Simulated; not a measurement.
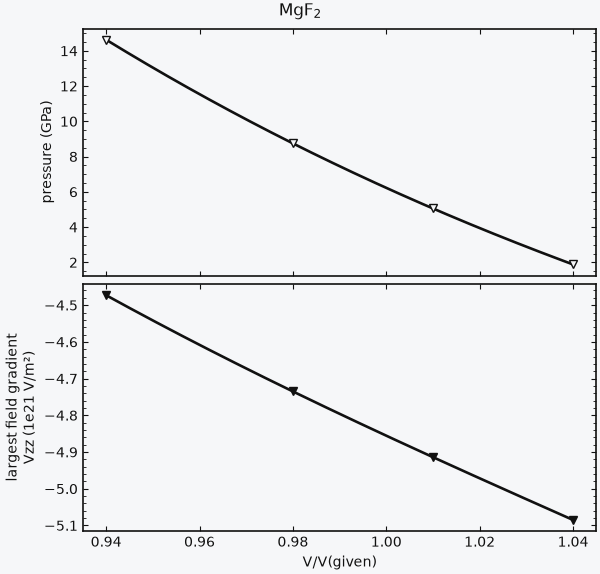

Plotted: pressure and largest field gradient Vzz against V/V(given) for MgF₂, space group P4_2/mnm (No. 136).

Starting cell:
```xyz
6
Lattice="4.6213 0.0000 0.0000 0.0000 4.6213 0.0000 0.0000 0.0000 3.0159" Properties=species:S:1:pos:R:3 pbc="T T T"
Mg    0.0000    0.0000    0.0000
Mg    2.3106    2.3106    1.5079
F     1.3993    1.3993    0.0000
F     0.9113    3.7100    1.5079
F     3.2220    3.2220    0.0000
F     3.7100    0.9113    1.5079
```

Calculation: periodic Kohn-Sham DFT of a crystal at fixed atoms, scaled to the stated factor times the given cell; pressure positive in compression. Level: PBE.

| setting | value |
| --- | --- |
| method | frozen-core PAW |
| relativity | scalar |
| k mesh | 5×5×7 |
| occupations | Fermi–Dirac |
| smearing width | 0.02 eV |
| wave cutoff | 420 eV |
| PAW set | soft_2 |

V(given) is 10.73 Å³/atom.

### What does the pressure do across the range?

It falls from 14.6 GPa at V/V(given) 0.94 to 1.9 GPa at 1.04.

### Read off the course of the largest field gradient Vzz.

It falls from −4.473 1e21 V/m² at V/V(given) 0.94 to −5.085 1e21 V/m² at 1.04.

Note: the volumes run don't bracket the minimum of the energy, so any equilibrium value is extrapolated; the atomic fractions, and in a volume scan the shape, are frozen while scaling, which makes layered, chain and framework solids too stiff.

Run times: 4 timed runs behind this (inputs of 6 atoms) took 1.8 to 1.9 s of wall time each, on 2 threads of Intel Xeon Platinum 8375C (Ice Lake). Launch command: `dft run input.yaml --threads 2 --pin off --max-ram 6144MiB --backend cpu --events-out ev --progress --plain --runs-dir out`. The hosts were shared with other jobs. The program was a development build.
